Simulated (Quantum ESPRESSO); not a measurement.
**In: band-structure run**

In (1 atom in the cell), computed with Kohn-Sham DFT of a periodic cell, SOGGA, SG15 PBE 1.2, no spin polarisation (Quantum ESPRESSO 7.5).

The structure derives from a Materials Project entry.

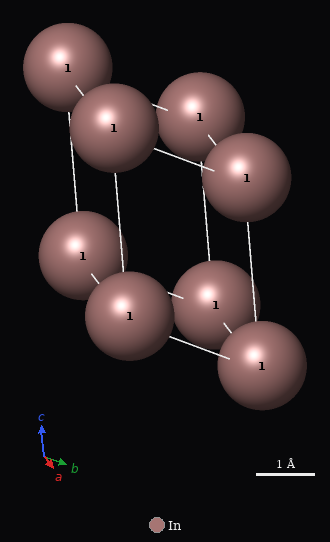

*The input geometry (spheres-only view of the cell of the calculation, seen slightly off an axis; atoms are numbered from 1 in the order of the input).*

**Input file**
```
&CONTROL
  calculation = 'scf'
  prefix = 'pwscf'
  outdir = './tmp'
  pseudo_dir = './pseudo'
  tprnfor = .true.
  tstress = .true.
  disk_io = 'low'
/
&SYSTEM
  ibrav = 0
  nat = 1
  ntyp = 1
  ecutwfc = 70
  nbnd = 12
  input_dft = 'XC-000I-000I-150L-130L-000I-000I'
  occupations = 'smearing'
  smearing = 'fd'
  degauss = 0.00734986
/
&ELECTRONS
  conv_thr = 2d-10
  electron_maxstep = 120
  mixing_beta = 0.5
/
ATOMIC_SPECIES
In   114.8180 In_ONCV_PBE-1.2.upf
CELL_PARAMETERS bohr
  -3.5793132451    3.5374066786    3.5010011048
   3.5839865378   -3.5792168691    3.5474845880
   3.5878831531    3.5877886668   -3.5428112953
ATOMIC_POSITIONS bohr
In     0.1613644651    0.0663783019   -0.0266366360
K_POINTS automatic
10 10 10 0 0 0
```

**File bands.in**
```
&CONTROL
  calculation = 'bands'
  prefix = 'pwscf'
  outdir = './tmp'
  pseudo_dir = './pseudo'
  disk_io = 'low'
  verbosity = 'high'
/
&SYSTEM
  ibrav = 0
  nat = 1
  ntyp = 1
  ecutwfc = 70
  nbnd = 12
  input_dft = 'XC-000I-000I-150L-130L-000I-000I'
  occupations = 'smearing'
  smearing = 'fd'
  degauss = 0.00734986
/
&ELECTRONS
  conv_thr = 1d-08
  electron_maxstep = 120
  mixing_beta = 0.5
  diago_full_acc = .true.
/
ATOMIC_SPECIES
In   114.8180 In_ONCV_PBE-1.2.upf
CELL_PARAMETERS bohr
  -3.5793132451    3.5374066786    3.5010011048
   3.5839865378   -3.5792168691    3.5474845880
   3.5878831531    3.5877886668   -3.5428112953
ATOMIC_POSITIONS bohr
In     0.1613644651    0.0663783019   -0.0266366360
K_POINTS crystal
60
 0.0000000000  0.0000000000  0.5000000000 1
 0.0000000000  0.0000000000  0.4285714286 1
 0.0000000000  0.0000000000  0.3571428571 1
 0.0000000000  0.0000000000  0.2857142857 1
 0.0000000000  0.0000000000  0.2142857143 1
 0.0000000000  0.0000000000  0.1428571429 1
 0.0000000000  0.0000000000  0.0714285714 1
 0.0000000000  0.0000000000  0.0000000000 1
 0.0714285714  0.0000000000 -0.0714285714 1
 0.1428571429  0.0000000000 -0.1428571429 1
 0.2142857143  0.0000000000 -0.2142857143 1
 0.2857142857  0.0000000000 -0.2857142857 1
 0.3571428571  0.0000000000 -0.3571428571 1
 0.4285714286  0.0000000000 -0.4285714286 1
 0.5000000000  0.0000000000 -0.5000000000 1
 0.5000000000  0.0000000000  0.0000000000 1
 0.4285714286  0.0000000000  0.0000000000 1
 0.3571428571  0.0000000000  0.0000000000 1
 0.2857142857  0.0000000000  0.0000000000 1
 0.2142857143  0.0000000000  0.0000000000 1
 0.1428571429  0.0000000000  0.0000000000 1
 0.0714285714  0.0000000000  0.0000000000 1
 0.0000000000  0.0000000000  0.0000000000 1
-0.0625000000  0.0625000000  0.0000000000 1
-0.1250000000  0.1250000000  0.0000000000 1
-0.1875000000  0.1875000000  0.0000000000 1
-0.2500000000  0.2500000000  0.0000000000 1
-0.3125000000  0.3125000000  0.0000000000 1
-0.3750000000  0.3750000000  0.0000000000 1
-0.4375000000  0.4375000000  0.0000000000 1
-0.5000000000  0.5000000000  0.0000000000 1
-0.5000000000  0.5000000000  0.5000000000 1
-0.4545454545  0.4545454545  0.4545454545 1
-0.4090909091  0.4090909091  0.4090909091 1
-0.3636363636  0.3636363636  0.3636363636 1
-0.3181818182  0.3181818182  0.3181818182 1
-0.2727272727  0.2727272727  0.2727272727 1
-0.2272727273  0.2272727273  0.2272727273 1
-0.1818181818  0.1818181818  0.1818181818 1
-0.1363636364  0.1363636364  0.1363636364 1
-0.0909090909  0.0909090909  0.0909090909 1
-0.0454545455  0.0454545455  0.0454545455 1
 0.0000000000  0.0000000000  0.0000000000 1
 0.0000000000  0.0625000000 -0.0625000000 1
 0.0000000000  0.1250000000 -0.1250000000 1
 0.0000000000  0.1875000000 -0.1875000000 1
 0.0000000000  0.2500000000 -0.2500000000 1
 0.0000000000  0.3125000000 -0.3125000000 1
 0.0000000000  0.3750000000 -0.3750000000 1
 0.0000000000  0.4375000000 -0.4375000000 1
 0.0000000000  0.5000000000 -0.5000000000 1
 0.0000000000  0.5000000000  0.0000000000 1
 0.0000000000  0.4375000000  0.0000000000 1
 0.0000000000  0.3750000000  0.0000000000 1
 0.0000000000  0.3125000000  0.0000000000 1
 0.0000000000  0.2500000000  0.0000000000 1
 0.0000000000  0.1875000000  0.0000000000 1
 0.0000000000  0.1250000000  0.0000000000 1
 0.0000000000  0.0625000000  0.0000000000 1
 0.0000000000  0.0000000000  0.0000000000 1
```

Hardware: 1 thread of Arm Neoverse V1, 24 GiB of memory available, shared host.

Launch command:
```bash
OMP_NUM_THREADS=1 pw.x -in pw.in > pw.out
OMP_NUM_THREADS=1 pw.x -in bands.in > bands.out
```

**Log**
```
This program is part of the open-source Quantum ESPRESSO suite
     for quantum simulation of materials; please cite
         "P. Giannozzi et al., J. Phys.:Condens. Matter 21 395502 (2009);
         "P. Giannozzi et al., J. Phys.:Condens. Matter 29 465901 (2017);
         "P. Giannozzi et al., J. Chem. Phys. 152 154105 (2020);
          URL
     in publications or presentations arising from this work. More details at

     IMPORTANT: XC functional enforced from input :
     Exchange-correlation= XC-000I-000I-150L-130L-000I-000I
                           (   0   0 150 130   0   0   0)
     Any further DFT definition will be discarded
     Please, verify this is what you really want

     G-vector sticks info
     --------------------
     sticks:   dense  smooth     PW     G-vecs:    dense   smooth      PW
     Sum         795     795    277                14277    14277    2971

     Using Slab Decomposition

     bravais-lattice index     =            0
     lattice parameter (alat)  =       6.1304  a.u.
     unit-cell volume          =     180.0856 (a.u.)^3
     number of atoms/cell      =            1
     number of atomic types    =            1
     number of electrons       =        13.00
     number of Kohn-Sham states=           12
     kinetic-energy cutoff     =      70.0000  Ry
     charge density cutoff     =     280.0000  Ry
     scf convergence threshold =      2.0E-10
     mixing beta               =       0.5000
     number of iterations used =            8  plain     mixing
     Exchange-correlation= XC-000I-000I-150L-130L-000I-000I
                           (   0   0 150 130   0   0   0)

     celldm(1)=   6.130395  celldm(2)=   0.000000  celldm(3)=   0.000000
     celldm(4)=   0.000000  celldm(5)=   0.000000  celldm(6)=   0.000000

     crystal axes: (cart. coord. in units of alat)
               a(1) = (  -0.583863   0.577028   0.571089 )
               a(2) = (   0.584626  -0.583848   0.578671 )
               a(3) = (   0.585261   0.585246  -0.577909 )

     reciprocal axes: (cart. coord. in units 2 pi/alat)
               b(1) = ( -0.001605  0.865518  0.874881 )
               b(2) = (  0.854212  0.004073  0.869204 )
               b(3) = (  0.853753  0.859382  0.004532 )

     PseudoPot. # 1 for In read from file:
     In_ONCV_PBE-1.2.upf
     Pseudo is Norm-conserving, Zval = 13.0
     Generated using ONCVPSP code by D. R. Hamann
     Using radial grid of  602 points,  6 beta functions with:
                l(1) =   0
                l(2) =   0
                l(3) =   1
                l(4) =   1
                l(5) =   2
                l(6) =   2

     atomic species   valence    mass     pseudopotential
     In               13.00   114.81800     In( 1.00)

     No symmetry found

   Cartesian axes

     site n.     atom                  positions (alat units)
         1        In     tau(   1) = (   0.0263220   0.0108277  -0.0043450  )

     number of k points=   504  Fermi-Dirac smearing, width (Ry)=  0.0073

     Number of k-points >= 100: set verbosity='high' to print them.

     Dense  grid:    14277 G-vectors     FFT dimensions: (  36,  36,  36)

     WARNING: libxc functional with ID  130 depends
      on external parameters: check the user_guide of
      QE if you need to modify them or to check their
      default values.

     Initial potential from superposition of free atoms

     starting charge      12.8954, renormalised to      13.0000
     Starting wfcs are random

     Self-consistent Calculation

     iteration #  1     ecut=    70.00 Ry     beta= 0.50
     Davidson diagonalization with overlap
     ethr =  1.00E-02,  avg # of iterations =  7.9

     Threshold (ethr) on eigenvalues was too large:
     Diagonalizing with lowered threshold

     Davidson diagonalization with overlap
     ethr =  2.51E-04,  avg # of iterations =  3.3

     total energy              =    -104.29036928 Ry
     estimated scf accuracy    <       0.02508641 Ry

     iteration #  2     ecut=    70.00 Ry     beta= 0.50
     Davidson diagonalization with overlap
     ethr =  1.93E-04,  avg # of iterations =  2.1

     total energy              =    -104.29403803 Ry
     estimated scf accuracy    <       0.00103739 Ry

     iteration #  3     ecut=    70.00 Ry     beta= 0.50
     Davidson diagonalization with overlap
     c_bands:  1 eigenvalues not converged
     ethr =  7.98E-06,  avg # of iterations =  4.0

     total energy              =    -104.29422100 Ry
     estimated scf accuracy    <       0.00010567 Ry

     iteration #  4     ecut=    70.00 Ry     beta= 0.50
     Davidson diagonalization with overlap
     ethr =  8.13E-07,  avg # of iterations =  2.0

     total energy              =    -104.29422746 Ry
     estimated scf accuracy    <       0.00000025 Ry

     iteration #  5     ecut=    70.00 Ry     beta= 0.50
     Davidson diagonalization with overlap
     ethr =  1.96E-09,  avg # of iterations =  4.5

     total energy              =    -104.29422836 Ry
     estimated scf accuracy    <       0.00000008 Ry

     iteration #  6     ecut=    70.00 Ry     beta= 0.50
     Davidson diagonalization with overlap
     ethr =  6.38E-10,  avg # of iterations =  2.0

     total energy              =    -104.29422835 Ry
     estimated scf accuracy    <       0.00000012 Ry

     iteration #  7     ecut=    70.00 Ry     beta= 0.50
     Davidson diagonalization with overlap
     ethr =  6.38E-10,  avg # of iterations =  2.0

     End of self-consistent calculation

     Number of k-points >= 100: set verbosity='high' to print the bands.

     the Fermi energy is    10.9640 ev

!    total energy              =    -104.29422836 Ry
     estimated scf accuracy    <          1.7E-10 Ry
     smearing contrib. (-TS)   =      -0.00112760 Ry
     internal energy E=F+TS    =    -104.29310076 Ry

     The total energy is F=E-TS. E is the sum of the following terms:
     one-electron contribution =     -25.49718663 Ry
     hartree contribution      =      21.29662563 Ry
     xc contribution           =     -13.65174767 Ry
     ewald contribution        =     -86.44079208 Ry

     convergence has been achieved in   7 iterations

     Forces acting on atoms (cartesian axes, Ry/au):

     atom    1 type  1   force =     0.00000000    0.00000000    0.00000000

     Total force =     0.000000     Total SCF correction =     0.000002

     Computing stress (Cartesian axis) and pressure

          total   stress  (Ry/bohr**3)                   (kbar)     P=      -22.42
  -0.00015747  -0.00000325  -0.00000135          -23.16       -0.48       -0.20
  -0.00000325  -0.00015522   0.00001373           -0.48      -22.83        2.02
  -0.00000135   0.00001373  -0.00014458           -0.20        2.02      -21.27

=------------------------------------------------------------------------------=
   JOB DONE.
=------------------------------------------------------------------------------=
```

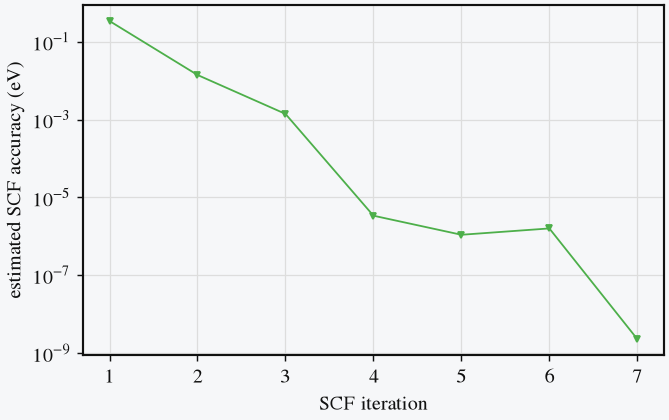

*Convergence of the self-consistent field: estimated SCF accuracy against the iteration.*

The field takes 7 iterations in all.

**Results in brief**

- outcome: converged
- space group (tolerance 0.01 Å): C2/m (12)
- electrons treated: 13
- free energy: −1418.9953 eV
- Fermi energy: 10.964 eV
- gap on the k-point mesh: none (metallic)
- pressure: −2.24 GPa
- largest force (length of the vector): under 0.001 eV/Å
- wall time: 3.4 min
- peak memory: 0.2 GiB

The record of the run, not the program, notes: potentials made for another functional; SOGGA exchange with the correlation of PBE. Points of doubt noted for this run: potentials made for another functional; sogga exchange with the correlation of pbe.
